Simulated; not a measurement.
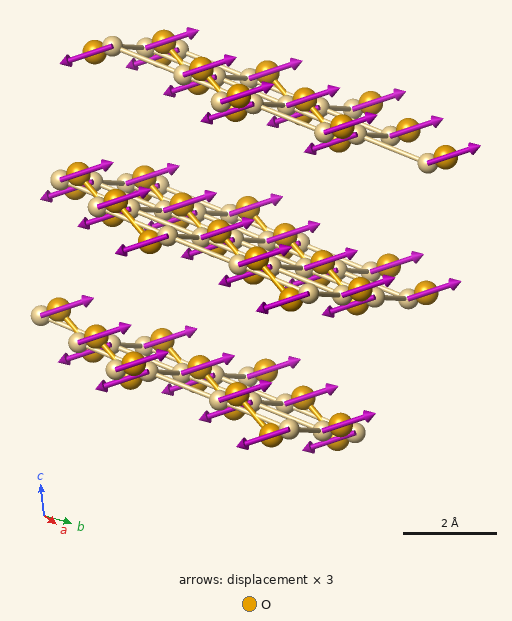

This is a relaxation of a crystal of O (set up in P-1). The starting structure is drawn faded, the final one solid; purple arrows show the displacements, 3 times their true length.

The picture is a ball-and-stick view of the atoms within 5.0 Å of the atom that moves most (axes of the cell of the calculation), seen slightly off an axis.

Case: cell sheared at random, sigma 0.01, atoms nudged by 0.01 Å; relaxed back.

All numbers below come from DFT r2SCAN, scalar-relativistic, plane waves, PAW.

Input
```yaml
crystal:
  lattice:
    - [-1.7588565741, 1.7723380698, -0.0258687499]
    - [1.7738012474, 1.787282743, -0.0383739458]
    - [0.0036238994, -1.7228059328, -3.1078224958]
  atoms:
    - { symbol: O, position: [-0.0032005457, -0.0028203763, -0.0013101894] }
    - { symbol: O, position: [0.5032005457, 0.5028203763, 0.0013101894] }
basis:
  ecutwfc: 500
kpoints:
  mp_grid: { grid: [14, 14, 14] }
hamiltonian:
  xc: r2scan
scf:
  occupations: { method: gaussian, width: 0.15 }
output:
  forces: true
  stress: true
  eigenvalues: true
relax:
  adjacent_minimum: "off"
  f_tol: 0.01
  max_steps: 80
```

Launched with:
```bash
dft run input.yaml --threads 1 --pin off --max-ram 2560MiB --backend cpu --events-out ev --progress --plain --runs-dir out
```

**What did the optimiser do to the structure, and how much energy did it gain?**

The largest moves, 0.44 Å, are those of O1 and O2. O1 goes along [−3 −3 −2]. The cell doesn't change. Near-neighbour distances that change, for instance: O1–O2 1.797 → 2.545 Å, O1–O2 (another image) 1.763 → 1.202 Å, O1–O2 (another image) 1.765 → 1.988 Å, O1–O2 (another image) 1.768 → 1.968 Å. The space group, which depends on the tolerance, stays P-1 (No. 2). Over 12 geometry steps the energy falls by 1138 meV per atom. Largest force component: 0.3 eV/Å at the start, 0.0043 eV/Å at the end. The run took 7.9 min on 1 thread of Arm Neoverse V1, on a shared host, peak memory 0.65 GiB.
